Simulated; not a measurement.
System: GdP.

```xyz
8
Lattice="5.6227 0.0000 0.0000 0.0000 5.6227 0.0000 0.0000 0.0000 5.6227" Properties=species:S:1:pos:R:3 pbc="T T T"
Gd    0.0000    0.0000    0.0000
Gd    2.8114    2.8114    0.0000
Gd    2.8114    0.0000    2.8114
Gd    0.0000    2.8114    2.8114
P     2.8114    0.0000    0.0000
P     0.0000    2.8114    0.0000
P     0.0000    0.0000    2.8114
P     2.8114    2.8114    2.8114
```

Space group Fm-3m; a cell that goes back to a database of computed crystals (as listed there, or changed since), not necessarily the ambient phase; computed pressure about 5 GPa in this cell; spin-polarised.

Level of theory: Kohn-Sham DFT of a periodic cell, PBE, built-in PAW.

**What can the converged valence pseudo-density, electron localisation function and spin density tell about the bonding?**

Gd–P (2.81 Å): ρ at the midpoint is about 0.29 e/Å³; the ELF peaks at about 0.85 in the valence shell of P, 0.9 Å from its nucleus, and drops to about 0.20 between the two atoms.
The largest spin moments sit on Gd: +6.9 μB (×4) in one cell of 8 atoms, with smaller moments on P (up to −0.08 μB): parallel main moments, as the calculation's own cell holds one site of this kind. The cell of the calculation (2 atoms) carries 7.0 μB of net spin moment.

**Does the calculation make it a metal, or give it a gap?**

It is gapless in this calculation (a metal or semimetal).

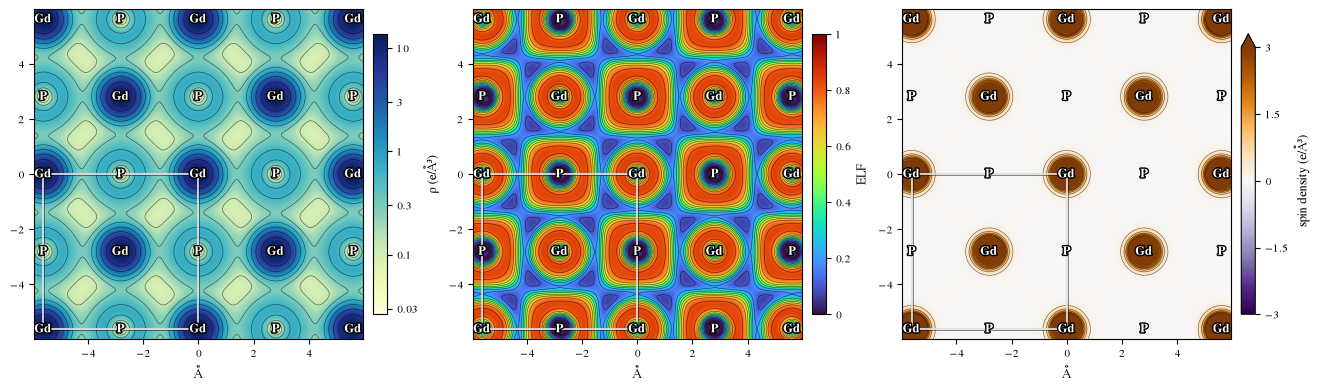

Computed valence pseudo-density, electron localisation function and spin density on the (010) plane of the conventional cell, in this order. 

The density is the valence pseudo-density of a PAW calculation; it isn't the true density close to the nuclei.

Time and hardware: the PBE single point behind this (2 atoms in its input) took 3.8 s of wall time on 2 threads of Arm Neoverse V1, with a peak memory of 0.37 GiB. The command was `dft run input.yaml --threads 2 --pin off --max-ram 5120MiB --backend cpu --events-out ev --progress --plain --runs-dir out`. The host was shared, so the time is rough. The program was a development build.
